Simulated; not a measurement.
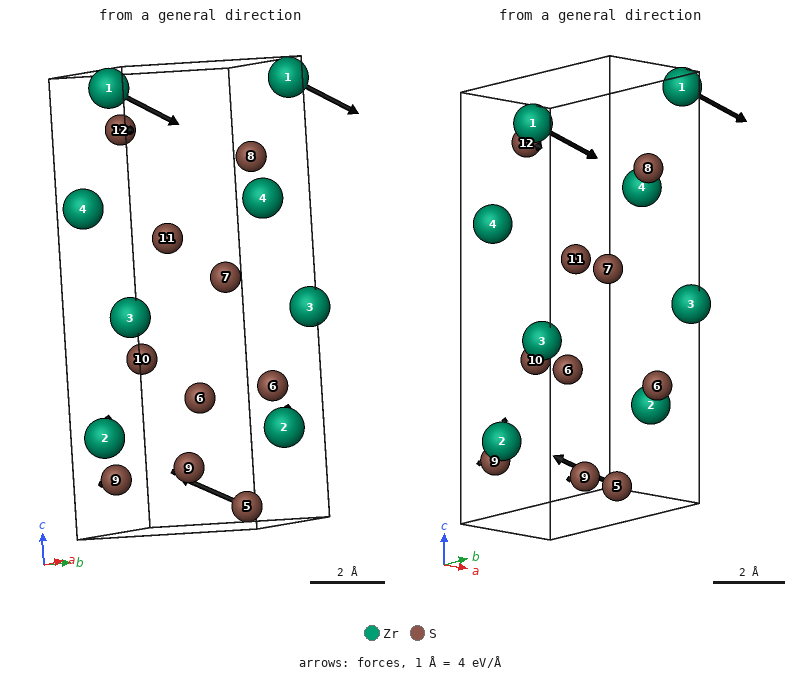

View from two general directions, drawn as a spheres-only model. The frame is the simulation cell; atoms at its boundary are shown with their periodic copies. The arrows are the computed forces on the atoms.

System: ZrS$_{2}$. Computational set-up: DFT PBEsol, scalar-relativistic, plane waves, PAW, a cutoff energy of 420 eV, a 7×5×3 mesh of k-points, Gaussian smearing of 0.05 eV, no spin polarisation.

Question: Judging by the arrows, is the geometry relaxed?

Answer: No. The atoms still feel forces of up to about 6.6 eV/Å, far above a usual threshold of 0.01 to 0.03 eV/Å.

Question: Find the atom with the largest force.

Answer: Zr1 and S5, about 6.6 eV/Å.

The structure comes from a structure as deposited in the Crystallography Open Database. The cell was then strained or its atoms displaced on purpose. It went into a calculation with the program.

Run time: a run of the PBEsol single point behind this (12 atoms in its input) took 43 s (wall time) on 2 threads of Arm Neoverse V1, with a peak memory of 0.87 GiB. The host was shared, and the program was a development build.
